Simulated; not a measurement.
Ga$_{16}$AsN$_{15}$ (cell with a defect)

```xyz
32
Lattice="-4.5485 -4.5485 4.5485 4.5485 4.5485 4.5485 -4.5485 4.5485 -4.5485" Properties=species:S:1:pos:R:3 pbc="T T T"
Ga   -4.3735    2.1018    2.1059
Ga   -4.5755    0.0056    4.5187
Ga   -2.2775    2.3037    4.5188
Ga    0.0126    2.3037    2.3079
Ga   -2.4399    0.1680    6.6544
Ga   -4.5755   -2.2843    2.3079
Ga   -4.5755    4.5145    0.0099
Ga   -2.4398    6.6502    0.1723
Ga   -8.9220    0.1681    0.1723
Ga   -6.7863    2.3037    0.0098
Ga   -2.2774    4.5145    2.3079
Ga   -4.5754    2.3038   -2.2801
Ga   -6.7863    0.0056    2.3080
Ga    0.0126    4.5145    4.5187
Ga   -2.2379    2.2641   -0.0297
Ga   -2.2379   -0.0339    2.2683
As   -5.6809    3.4092    3.4134
N    -1.1358    5.6278    1.1947
N    -7.8996   -1.1360    1.1947
N    -1.1324    3.4091    3.4133
N    -3.4623    1.1905   -1.1385
N    -5.6809   -1.1393    3.4133
N    -1.1358    1.1905    5.6320
N    -3.4623   -1.1427    1.1947
N    -1.1291    1.1905    1.1947
N    -3.4623   -1.1360    5.6320
N    -7.8995    1.1905   -1.1318
N    -5.6809    3.4092   -1.1351
N    -3.4623    5.6278   -1.1318
N    -5.6775    1.0793    1.0835
N    -3.3511    3.4058    1.0835
N    -3.3511    1.0793    3.4099
```

The calculation used DFT PBE, scalar-relativistic, plane waves, PAW.

> What can the converged valence pseudo-density and electron localisation function tell about the bonding?

Ga–N (1.95 Å): the density is about 0.77 e/Å³ at the midpoint; the ELF peaks at about 0.85 in the valence shell of N, 0.6 Å from its nucleus, and is about 0.50 at the midpoint.
Ga–As (2.26 Å): the density is about 0.64 e/Å³ at the midpoint; the ELF peaks at about 0.80 between the atoms (localised, covalent bonding).

> Metal or insulator at this level of theory?

It is gapped, with a Kohn–Sham gap of 2.8 eV on the k-point mesh (the band edges may lie off the mesh, which would make the gap smaller).

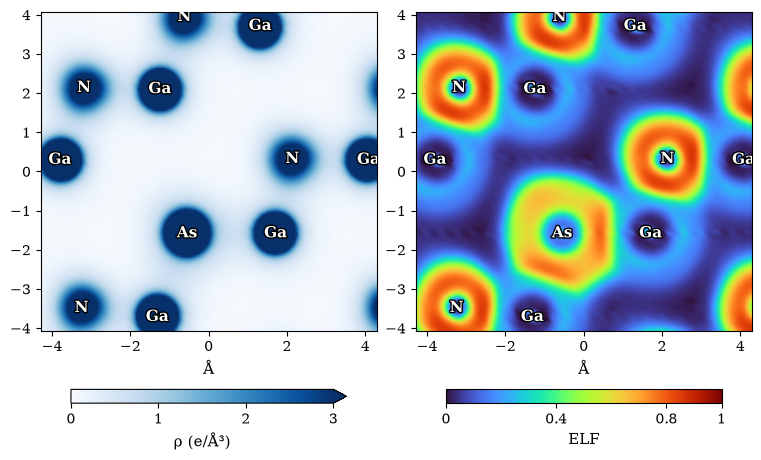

Computed valence pseudo-density and electron localisation function on the (101̄) plane of the calculation cell, in this order. 

In a PAW calculation such maps are meaningful between the atoms, not at the nuclei.

Time and hardware: the PBE relaxation behind this (32 atoms in its input) took 66 s (wall time) on 4 threads of Arm Neoverse V2, with a peak memory of 1.5 GiB. Launch command: `dft run input.yaml --threads 4 --pin off --max-ram 10240MiB --backend cpu --events-out ev --progress --plain --runs-dir out`. The host was shared with other jobs. The program was a development build.
